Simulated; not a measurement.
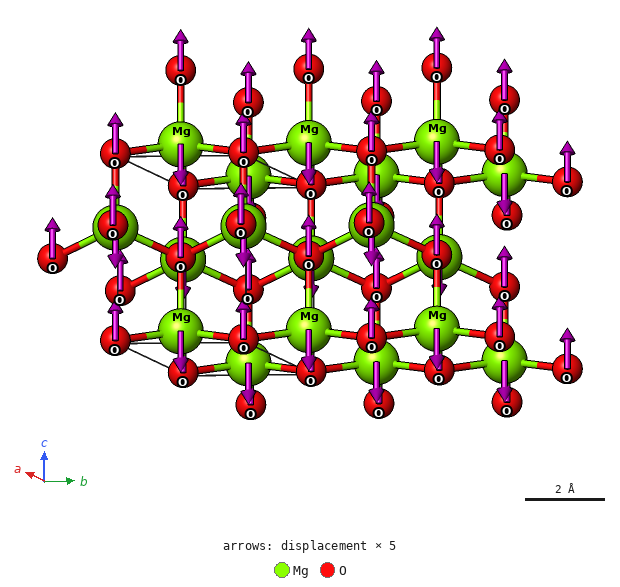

A relaxation of solid MgO (set up in P6_3mc). The starting structure is drawn; purple arrows show the displacements (the part carried along by the change of the cell is left out), magnified 5 times.

A ball-and-stick model of the cell of the calculation, repeated 2 × 3 × 1 with one cell outlined, seen from a free direction.

Computed with DFT PBE, scalar-relativistic, plane waves, PAW. Settings: plane-wave cutoff 420 eV; k-point mesh 12 × 12 × 6; occupations gaussian; smearing width 0.02 eV; no spin polarisation; cell relaxed at fixed volume; force threshold 0.01 eV/Å; at most 30 steps.

Describe the change and its energy.

Answer. The largest moves relative to the cell, 0.22 Å, are those of Mg and O atoms. By element the largest moves are O 0.22 Å, Mg 0.22 Å. The drawn cell changes at constant volume: a = b 3.260 → 3.527 Å (+8.2 %), c 4.976 → 4.249 Å (−14.6 %). Among the contacts that change: Mg–O 3.006 → 2.125 Å, Mg–O 1.969 → 2.125 Å, Mg–O 1.952 → 2.037 Å. New near contacts form, among them: Mg–O (3.01 → 2.12 Å). Among the angles between lasting bonds that change: O–Mg–O 105.4° → 90.0°, Mg–O–Mg 105.4° → 90.0°, O–Mg–O 113.2° → 120.0°. The space group (tolerance 0.01 Å) goes from P6_3mc (No. 186) to P6_3/mmc (No. 194). The energy falls by 49.5 meV per atom in 7 accepted moves (10 points after the start). Largest force component: 0.033 eV/Å at the start, 0.00018 eV/Å at the end. The pressure goes from 7.87 to −0.79 GPa. The line search rejected the trial step at point 6 of the run, counted from 0. At 2 points the geometry stayed and the basis and grid were re-selected for the new cell (energy shift of 7.9 meV per atom at most each time).

Time and hardware: the PBE fixed-volume relaxation behind this (4 atoms in its input) took 59 s of wall time on one thread of Arm Neoverse V2, with a peak memory of 0.36 GiB. Launch command: `dft run input.yaml --threads 1 --pin off --max-ram 2560MiB --backend cpu --events-out ev --progress --plain --runs-dir out`. The host was shared, and the program was a development build.
